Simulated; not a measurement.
# EuMn2As2 (P-3m1): single point with PBE

Aim: the single point of EuMn2As2 with PBE.

Program: an electronic-structure code. These are calculated values, not measurements. Logs are shortened: lines on timing, memory, paths and dates and some standing lists are left out, and cuts for length are marked.

## 1. The crystal as given

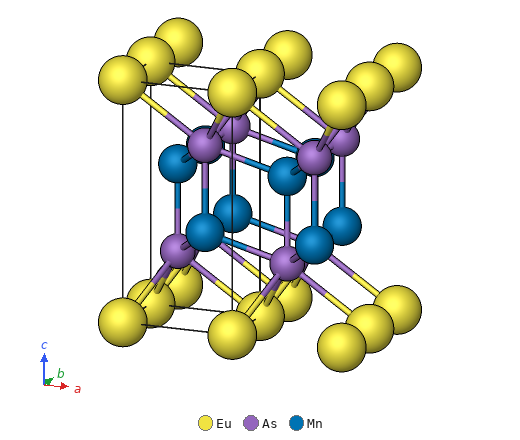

The structure, seen slightly off an axis (europium yellow, arsenic purple, manganese blue).

## 2. Single point, PBE, collinear spin, ferromagnetic start

input.yaml

```yaml
crystal:
  lattice:
    - [4.287, 0.0, 0.0]
    - [-2.1435, 3.712650906, 0.0]
    - [0.0, 0.0, 7.225]
  atoms:
    - { symbol: Eu, position: [0.0, 0.0, 0.0], spin: 7.0 }
    - { symbol: As, position: [0.6666666667, 0.3333333333, 0.74] }
    - { symbol: As, position: [0.3333333333, 0.6666666667, 0.26] }
    - { symbol: Mn, position: [0.6666666667, 0.3333333333, 0.38], spin: 4.0 }
    - { symbol: Mn, position: [0.3333333333, 0.6666666667, 0.62], spin: 4.0 }
hamiltonian:
  xc: pbe
  pseudopotentials: { kind: paw }
magnetization:
  spin_polarized: true
kpoints:
  mp_grid: { grid: [7, 7, 4] }
scf:
  occupations: { method: gaussian, width: 0.012 }
output:
  forces: true
  stress: true
  eigenvalues: true
```

Potentials or basis: built-in PAW.

Run with:

```sh
> dft run input.yaml --threads 2 --pin off --max-ram 5632MiB --backend cpu --events-out ev --progress --plain --runs-dir out
```

The program printed:

```text
Warning: RAYON_NUM_THREADS=2 ignored (pool sized by the plan → 2); use --threads N
Engine: dft, x86_64-unknown-linux-gnu
Pseudopotentials: kind: paw
Pseudopotential: Eu, paw, valence charge 17, recommended cutoff 420 eV (normal), Eu.paw
Pseudopotential: As, paw, valence charge 15, recommended cutoff 420 eV (normal), As.paw
Pseudopotential: Mn, paw, valence charge 15, recommended cutoff 420 eV (normal), Mn.paw
Functional definition: PBE
  parameter kappa = 0.804
  parameter beta = 0.06672455060314922
  exchange = pbe_x(kappa = kappa, mu = beta*pi^2/3)
  correlation = pbe_c(beta = beta)
Crystal: 5 atoms, lattice volume = 114.994 Å³
Basis set: ecut = 420 eV, 2251 PW (Γ), exchange–correlation on 60×60×100 points (8 copies of the dense FFT grid, shifted against one another)
Bands: 56, of which v1, the nominal top of the filled ones, is band 39 counted from 1 (38 counted from 0)
Symmetry: 12 space group operations
Space group: P-3m1 (ITA 164), of the structure as read, at distance tolerance 4.9e-5 Å
Magnetic group: BNS 164.85 (UNI 1315), of the structure as read, at distance tolerance 4.9e-5 Å
k-points: 28 of 196
Non-local potential: Eu, projectors of the file, l = 0: 3, l = 1: 2, l = 2: 2, l = 3: 3
Non-local potential: As, projectors of the file, l = 0: 2, l = 1: 2, l = 2: 3, l = 3: 1
Non-local potential: Mn, projectors of the file, l = 0: 3, l = 1: 2, l = 2: 3, l = 3: 1
PAW form: soft (Blöchl's): semilocal exchange-correlation on the pseudo side does not see the compensation charge
PAW one-centre angular grid: Eu, 590 points (default); XC on 64 Gauss nodes
PAW one-centre angular grid: As, 590 points (default); XC on 64 Gauss nodes
PAW one-centre angular grid: Mn, 590 points (default); XC on 64 Gauss nodes
Initial density: superposition of atomic densities (chi_scale 0.1, normalization cell)
Starting moments: Σ|m| = 15 μB on 3 of 5 sites
Initial wavefunctions: pseudopotential atomic-orbital guess
Functional: x = pbe(κ = 0.804, μ = 0.2195149727645171), c = pbe(β = 0.06672455060314922)
iter 1 solved again at ethr=1.49e-3 eV; its pass at ethr=3.10e-3 eV (dr2=1.14e0 eV) is discarded
SCF iter   1: F=—  HF=-26277.333490 eV  |F-HF|=—  |Δ(HF+E_count)|=         —  Δρ=3.38e-2 (↑3.38e-2 ↓2.56e-2)  dr2=1.15e0  dr2_m=7.55e-1  M=15.523 μB ∫|m|=15.654 μB  β_m=0.30  ethr=1.49e-3  ⟨swp⟩=1.2  Hψ=13965  notcnv=0
Mixer restart at iter 1: flushing history
preconditioner: auto → Kerker (q_TF=auto, 2.552 Å⁻¹)  [metal: Δε(μ)=0.010 eV  Ē_g=9.303 eV  σ=0.012 eV  W_gap=0.44  n_scr=34 (ndim 8)  ℏωp=21.6 eV  f_vac=0.002  D(μ)=6.25/eV (n_scr^D=66)]
spin=Collinear: Kerker preconditioning applied to the charge; magnetization (m = ρ↑ − ρ↓) channel mixes plain (no charge-response kernel on spin).
SCF iter   2: F=—  HF=-26277.721948 eV  |F-HF|=—  |Δ(HF+E_count)|=   3.88e-1  Δρ=2.41e-2 (↑2.41e-2 ↓1.69e-2)  dr2=6.48e-1  dr2_m=3.41e-1  M=15.485 μB ∫|m|=15.633 μB  β_m=0.58  ethr=1.49e-3  ⟨swp⟩=2.5  Hψ=4594  notcnv=0
[... 19 lines left out ...]
SCF iter  19: F=—  HF=-26278.647566 eV  |F-HF|=—  |Δ(HF+E_count)|=   1.72e-2  Δρ=7.78e-3 (↑3.46e-3 ↓7.78e-3)  dr2=4.35e-2  dr2_m=2.35e-2  M=-1.806 μB ∫|m|=15.369 μB  β_m=0.95  ethr=4.61e-5  ⟨swp⟩=3.0  Hψ=6640  notcnv=0  defer=411
SCF iter  20: F=—  HF=-26278.626629 eV  |F-HF|=—  |Δ(HF+E_count)|=   2.09e-2  Δρ=1.20e-3 (↑1.20e-3 ↓9.23e-4)  dr2=1.40e-3  dr2_m=1.05e-3  M=-1.805 μB ∫|m|=15.361 μB  β_m=0.98  ethr=4.61e-5  ⟨swp⟩=3.1  Hψ=6648  notcnv=0  defer=413
SCF iter  21: F=—  HF=-26278.628680 eV  |F-HF|=—  |Δ(HF+E_count)|=         —  Δρ=4.80e-4 (↑4.80e-4 ↓1.42e-4)  dr2=3.94e-4  dr2_m=5.48e-5  M=-1.783 μB ∫|m|=15.338 μB  ethr=1.82e-6  ⟨swp⟩=2.4  Hψ=5439  notcnv=0  defer=413
Mixer restart at iter 21: flushing history
SCF iter  22: F=—  HF=-26278.665693 eV  |F-HF|=—  |Δ(HF+E_count)|=         —  Δρ=3.41e-5 (↑3.41e-5 ↓1.22e-5)  dr2=1.91e-6  dr2_m=2.23e-7  M=15.592 μB ∫|m|=15.827 μB  β_m=0.98  ethr=6.70e-9  ⟨swp⟩=3.2  Hψ=7957  notcnv=0  defer=170
SCF iter  23: F=—  HF=-26278.665694 eV  |F-HF|=—  |Δ(HF+E_count)|=   9.09e-7  Δρ=3.12e-5 (↑3.12e-5 ↓8.57e-6)  dr2=1.21e-6  dr2_m=1.85e-7  M=15.592 μB ∫|m|=15.827 μB  β_m=0.76  ethr=2.48e-9  ⟨swp⟩=2.0  Hψ=5678  notcnv=0  defer=171
SCF iter  24: F=—  HF=-26278.665693 eV  |F-HF|=—  |Δ(HF+E_count)|=   6.59e-7  Δρ=6.85e-6 (↑6.85e-6 ↓5.21e-6)  dr2=2.89e-7  dr2_m=8.97e-9  M=15.592 μB ∫|m|=15.827 μB  β_m=0.88  ethr=1.57e-9  ⟨swp⟩=2.0  Hψ=5161  notcnv=0  defer=171
SCF iter  25: F=—  HF=-26278.665693 eV  |F-HF|=—  |Δ(HF+E_count)|=   1.35e-7  Δρ=5.31e-6 (↑5.31e-6 ↓2.44e-6)  dr2=8.65e-8  dr2_m=6.13e-9  M=15.592 μB ∫|m|=15.827 μB  β_m=0.76  ethr=3.75e-10  ⟨swp⟩=2.0  Hψ=4765  notcnv=0  defer=171
SCF iter  26: F=-26278.665693 eV  HF=-26278.665693 eV  |F-HF|=7.37e-8  |Δ(HF+E_count)|=   5.81e-9  Δρ=3.94e-6 (↑3.94e-6 ↓2.93e-6)  dr2=8.68e-8  dr2_m=5.59e-10  M=15.592 μB ∫|m|=15.827 μB  ethr=1.12e-10  ⟨swp⟩=7.8  Hψ=13611  notcnv=0
SCF 1 converged in 26 iterations: F = -26278.665693 eV  dr2 = 8.68e-8
WARN: an SCF from ferrimagnetic starting moments (7.00, 0.00, 0.00, -4.00, 4.00 Bohr magnetons, atom by atom) was not made, by what the run has read of turns of its moments that order reads lower: the deck asks for what bars it, or types moments that do (magnetization.spin_polarized, in the input reference, names some of the keys), or the run goes by scf.lower_state_search: light, the default, which as a rule tries one only behind a close that has lost an order of both signs, or on which an open d or half-filled 4f shell of a PAW file has lost a moment that was set nearer to Hund's than to what is left; or, under a Hubbard U, one that names an f shell that the input leaves bare beside given moments, or a larger moment for a shell of low spin that is given one. standard, with a start from the atoms, tries one behind each close (in a relaxation, ahead of its steps or at their end). To set out from that order, type those moments (crystal.atoms[].spin; where shells were raised to Hund's moment, beside crystal.symmetry.detect: false) under scf.lower_state_search: light. The bands of the close that named these starting moments, or of the one ahead of a search that led to it (under cold or Methfessel-Paxton smearing those of the Gaussian ahead of it) read a cost of -1034.17 meV for the turn to them, carried on from a small turn (-1028.35 by the pairs of d shells alone)
SCF converged after 26 iterations
Magnetization: 15.5918 μB (46.2959 up, 30.7041 down)
Absolute magnetization: 15.8288 μB (∫|ρ↑−ρ↓|, with the PAW one-centre terms)
Spin contamination: 0.1644 ħ² per cell (⟨S²⟩ above its minimum at these occupations)
Per-site moments (μB) at R_I (Å): [(6.773951378967019, 1.2817328381193973), (-0.035065768102148155, 1.0729125000000002), (-0.03506576810214876, 1.0729125000000002), (3.9149333370005843, 1.0729125000000002), (3.9149333370005843, 1.0729125000000002)]
Free energy (F): -26278.665693 eV
Harris-Foulkes:  -26278.665693 eV  (|F-HF|=7.37e-8)
Internal energy: -26278.665581 eV  (E = F + TS)
E sigma→0 (E₀):  -26278.665637 eV
Entropy (-TS):   -0.000112 eV (-0.022 meV/atom)
Fermi energy:    10.856091 eV
--- Per-component energies (eV) ---
  E_band       = -1063.317722
  E_kinetic    = 1159.794858
  E_local      = -10202.837872  (includes V_loc(G=0)·N_el)
  E_nonlocal   = -373.174855
  E_hartree    = 4684.883609
  E_xc         = -559.931831
  E_vxc        = -648.191109  (∫ρ·V_xc dr)
  E_paw        = -12666.936961  (= ΣΔE_a)
  E_vpaw       = -368.690110  (= ΣTr[D̂ρ^β])
  E_aug_tail   = -0.000005  (compensation charges beyond the density's cutoff)
  E_ewald      = -8320.462523
  E_smearing   = -0.000112  (= −TS)
  E_closure    = -0.000000  (closes the sum)
  Σ components = -26278.665693   (vs F -26278.665693, Δ=0.00e0)
--- Forces (eV/Å), atoms counted from 1 ---
  atom   1  Eu    -0.00000000     0.00000000     0.00000000
  atom   2  As    -0.00000000     0.00000000    -0.10032715
  atom   3  As     0.00000000    -0.00000000     0.10032715
  atom   4  Mn    -0.00000000     0.00000000    -0.23379123
  atom   5  Mn    -0.00000000    -0.00000000     0.23379123
  max |Σ_I F_I| component: 8.33e-17 eV/Å
--- Stress (GPa, compression-positive) ---
       -2.660663       0.000000       0.000000
        0.000000      -2.660663      -0.000000
        0.000000       0.000000      -1.796963
  P = ⅓ Tr σ = -2.3728 GPa (-23.728 kbar)
--- Band table (eV; the first three rows and the last of 56) ---
  k-point 0 ↑: bands = ["-70.7080", "-70.7025", "-39.4652", "-39.4652", "-39.4650", "-39.4459", "-39.4450", "-39.4450", "-30.4274", "-24.3052", "-24.3052", "-24.3052", "-24.3052", "-24.3043", "-24.3040", "-24.2942", "-24.2942", "-24.2940", "-24.2940", "-9.2420", "-9.1252", "-9.1252", "-0.7611", "0.2261", "5.8278", "6.9053", "6.9053", "6.9957", "6.9957", "7.0332", "7.8325", "7.8325", "8.3339", "8.4349", "8.4349", "10.2233", "10.3171", "10.3171", "10.3836", "10.3836", "10.5309", "10.5488", "10.5488", "10.5848", "11.7002", "11.8755", "12.0538", "12.0538", "12.5543", "13.0480", "13.1743", "13.1743", "14.2010", "14.2010", "16.2720", "16.2720"]
  k-point 1 ↑: bands = ["-70.7080", "-70.7025", "-39.4652", "-39.4652", "-39.4650", "-39.4459", "-39.4450", "-39.4450", "-30.4274", "-24.3053", "-24.3053", "-24.3052", "-24.3052", "-24.3043", "-24.3039", "-24.2942", "-24.2942", "-24.2940", "-24.2940", "-9.2425", "-9.1252", "-9.1252", "-0.6414", "0.0627", "5.9762", "6.8486", "6.8486", "7.0413", "7.0420", "7.0420", "7.8734", "7.8734", "8.3165", "8.4146", "8.4146", "10.1237", "10.3194", "10.3194", "10.4537", "10.4537", "10.5216", "10.5479", "10.5479", "10.5848", "10.8273", "11.7288", "11.7288", "12.3998", "13.0865", "13.2349", "13.2349", "13.3564", "14.6374", "14.6374", "16.3723", "16.3723"]
  k-point 2 ↑: bands = ["-70.7080", "-70.7025", "-39.4652", "-39.4652", "-39.4650", "-39.4459", "-39.4450", "-39.4450", "-30.4274", "-24.3053", "-24.3053", "-24.3051", "-24.3051", "-24.3044", "-24.3039", "-24.2941", "-24.2941", "-24.2941", "-24.2941", "-9.2431", "-9.1252", "-9.1252", "-0.3989", "-0.2221", "6.1408", "6.8112", "6.8112", "7.0360", "7.0702", "7.0702", "7.9142", "7.9142", "8.2995", "8.3935", "8.3935", "9.9653", "10.3202", "10.3202", "10.4704", "10.5426", "10.5426", "10.5590", "10.5590", "10.5849", "10.5978", "11.4420", "11.4420", "12.3977", "13.1323", "13.2281", "13.2281", "14.4756", "15.3927", "15.3927", "15.9326", "16.0510"]
  k-point 27 ↓: bands = ["-66.4327", "-66.4315", "-35.2954", "-35.2924", "-35.2646", "-35.2462", "-35.2419", "-35.2340", "-27.3546", "-24.3108", "-24.3107", "-24.3105", "-24.3096", "-24.3076", "-24.3075", "-24.3010", "-24.3010", "-24.3009", "-24.3009", "-6.9983", "-6.9330", "-6.9046", "0.2776", "0.4265", "6.8891", "6.9101", "7.7813", "7.9432", "8.5072", "8.5402", "10.6180", "11.0401", "11.0533", "11.2384", "11.7677", "12.0085", "12.1128", "12.5097", "12.6002", "13.2140", "14.1948", "14.2691", "14.8495", "15.0914", "15.0926", "15.1661", "15.2794", "15.3688", "15.4422", "15.9016", "16.2768", "16.4124", "16.8699", "16.9208", "17.9150", "17.9865"]
```

It took 32 s on 2 threads of Intel Xeon Platinum 8375C at 2.90GHz (Ice Lake), shared host; peak memory 0.76 GiB.

What came out:

```
Free energy            : -26278.6657 eV
Pressure               : -2.4 GPa
Largest force          : 0.234 eV/Å
Band gap on the k mesh : none (metal or under the smearing width)
Net moment             : 15.59 μB per cell
Absolute moment        : 15.83 μB per cell
Site moments           : Eu +6.77; As -0.04; Mn +3.91 μB
```

Forces on the atoms (eV/Å):
```
Eu   0.000  0.000  0.000
As   0.000  0.000 -0.100
As   0.000  0.000  0.100
Mn   0.000  0.000 -0.234
Mn   0.000  0.000  0.234
```

Levels at points of the mesh, in eV from the Fermi level:
Spin up:
```csv
k point,band 44,band 45,band 46,band 47,band 48,band 49
"(0.00, 0.00, 0.00)",-0.27,0.84,1.02,1.20,1.20,1.70
"(0.00, 0.00, -0.50)",-0.27,-0.26,0.59,0.59,1.54,2.28
```
Spin down:
```
            k point  band 29  band 30  band 31  band 32  band 33  band 34
 (0.00, 0.00, 0.00)    -2.16    -2.07     0.10     0.10     1.00     1.31
(0.00, 0.00, -0.50)    -1.98    -1.98     0.30     0.30     1.02     1.02
```

Caveat: the magnetic or orbital state may not be the lowest; spin-orbit coupling is left out, which moves the levels of the heavy elements; without U or exact exchange the open f shell lies at the Fermi level, which spoils levels, moments and volumes; only a ferromagnetic start was run, and an antiferromagnetic order may lie lower in energy. The state reached can hang on the start; a lower one may exist.
